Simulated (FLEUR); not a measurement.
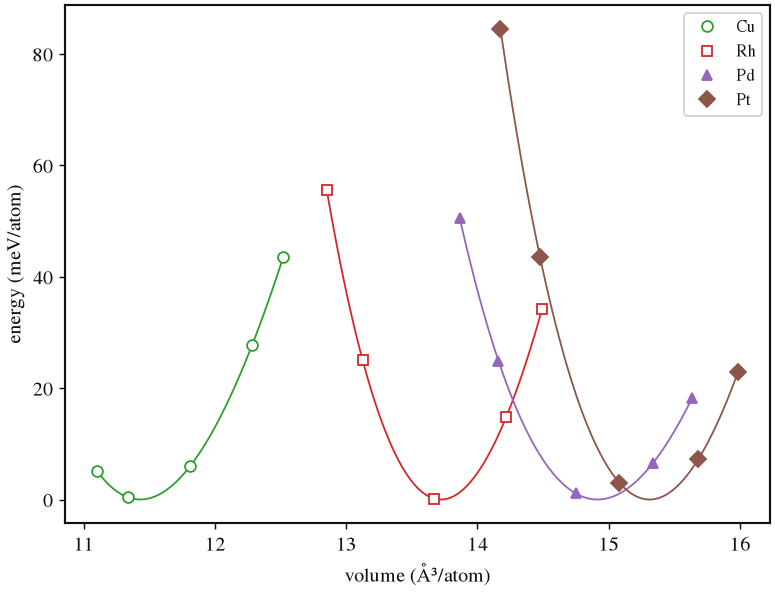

Method: all-electron LAPW DFT, no spin polarisation; energies at scaled volumes of the given cell, shape and fractions fixed, counted from the fit's minimum, third-order Birch-Murnaghan fit (FLEUR MaX-R8.1 (later development tree)). Level: r2SCAN.

- occupations: Fermi–Dirac
- smearing width: 0.05 eV
- potentials: all electron

**Figure.** Energy against volume, with one curve for each element, for Cu, Pd, Pt and Rh (all in space group Fm-3m (No. 225)).

Settings that differ: Cu: k mesh 13×13×13; Rh: k mesh 12×12×12; Pd: k mesh 12×12×12; Pt: k mesh 12×12×12.

The fitted equilibrium volumes, smallest first, are Cu 11.430, Rh 13.721, Pd 14.914, Pt 15.311 Å³/atom. The fitted bulk moduli, smallest first, are Cu 162.5, Pd 186.1, Pt 271.5, Rh 282.6 GPa.

Caveats: spin-orbit coupling left out, heavy elements (Pt).
